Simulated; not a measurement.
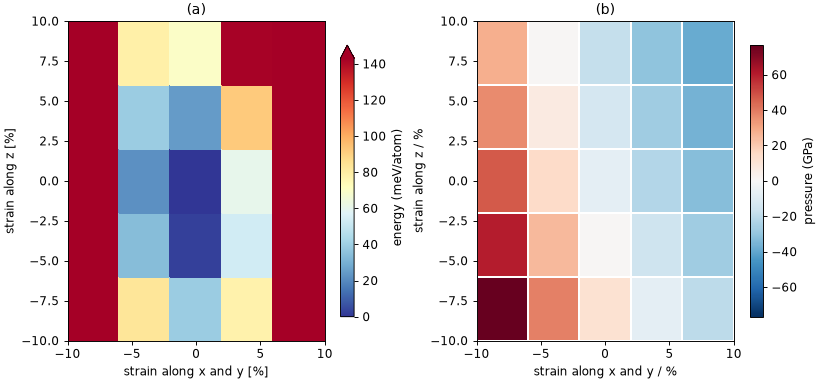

Be3N2 (P-3m1, No. 164; 5 atoms in the cell). The cell is strained homogeneously, by one strain along x and y and another along z, with fractional coordinates fixed (x along [1 0 0], z along [0 0 1] of the conventional cell). First axis: strain along x and y. Second axis: strain along z. The grid has 5 × 5 points. Energies are in meV/atom, from the lowest grid point. The reference cell is the one listed in the database, not relaxed at this level. These are results of DFT PBE+D3(BJ), scalar-relativistic, plane waves, PAW, not measurements. Settings: cutoff 420 eV, k-mesh 9×9×6 in the order of the run's cell vectors, gaussian smearing 0.05 eV, no spin polarisation.

Panel (a) is the energy and panel (b) the computed pressure on the same grid.

The picture shows one coloured cell a grid point, one colour for all values above the top of the scale.

How does the pressure vary over the map, and what is it at the lowest grid point?

It runs from −39 GPa at strain along x and y = 8 %, strain along z = 8 % to 77 GPa at strain along x and y = −8 %, strain along z = −8 %. At the lowest grid point, strain along x and y = 0 %, strain along z = 0 %, it is −7 GPa.

| strain along z ↓, strain along x and y → | −8 | −4 | 0 | 4 | 8 |
| --- | --- | --- | --- | --- | --- |
| 8 | 28 | 1 | −18 | −31 | −39 |
| 4 | 37 | 7 | −14 | −27 | −36 |
| 0 | 47 | 15 | −7 | −23 | −33 |
| −4 | 60 | 25 | 1 | −16 | −27 |
| −8 | 77 | 38 | 11 | −7 | −20 |
